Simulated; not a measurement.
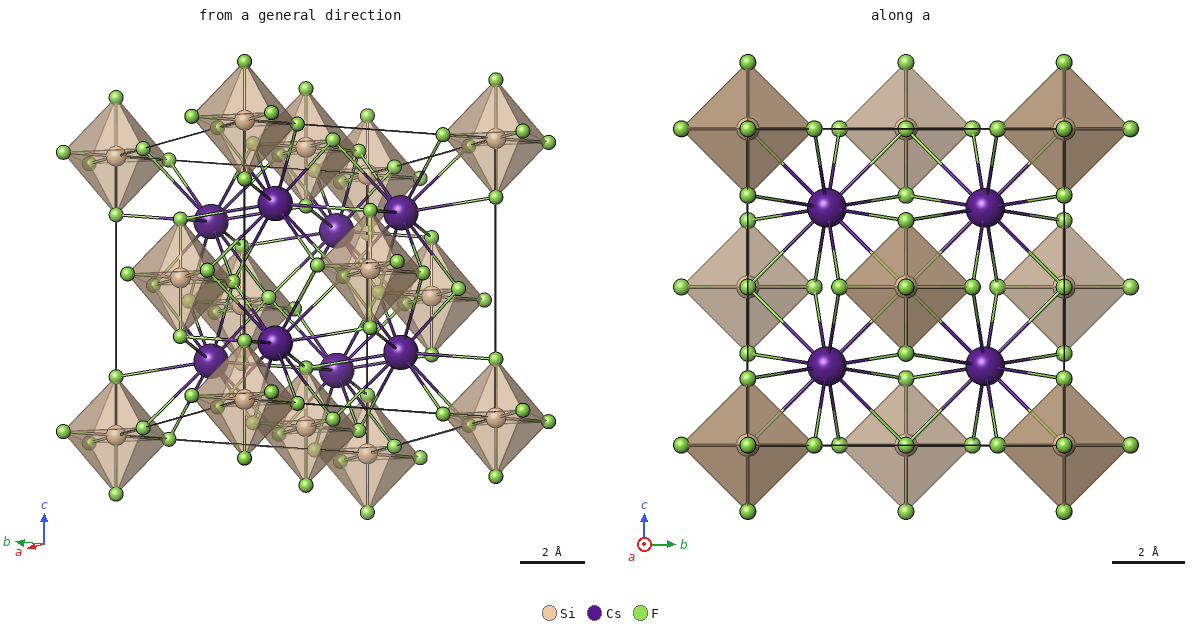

This polyhedral model is shown from a general direction and along the a axis. The edges of the conventional unit cell are marked. A few atoms beyond the faces are included.

Cell constants: a = 8.88 Å, b = 8.88 Å, c = 8.88 Å, α = 90.00°, β = 90.00°, γ = 90.00°.

Connected in the drawing: Cs–F up to 3.91 Å, F–Si up to 1.95 Å (cut-off distances).

The composition is Cs$_{2}$SiF$_{6}$.

What lattice type does the structure have?

Answer. Face-centred cubic.

What is Cs bonded to?

Answer. Twelve F at about 3.2 Å.

State the type of polyhedra and their mode of sharing.

Answer. The polyhedra are SiF6 octahedra; they share no atoms with one another.

Provenance: a structure as deposited in the Crystallography Open Database, scaled to 99.5 % of the listed volume; not relaxed. A calculation with the program used it as input.

At this level of theory the cell isn't at rest (stretched, at -7 GPa and force components up to 2.5 eV/Å), so its distances can differ from those at equilibrium, the more so the softer the solid.

The run behind this (9 atoms in its input) took 72 s of wall time on one thread of Intel Xeon Platinum 8375C (Ice Lake). Launch command: `dft run input.yaml --threads 1 --pin off --max-ram 2560MiB --backend cpu --events-out ev --progress --plain --runs-dir out`. The host was shared, so the time is rough. The program was a development build.
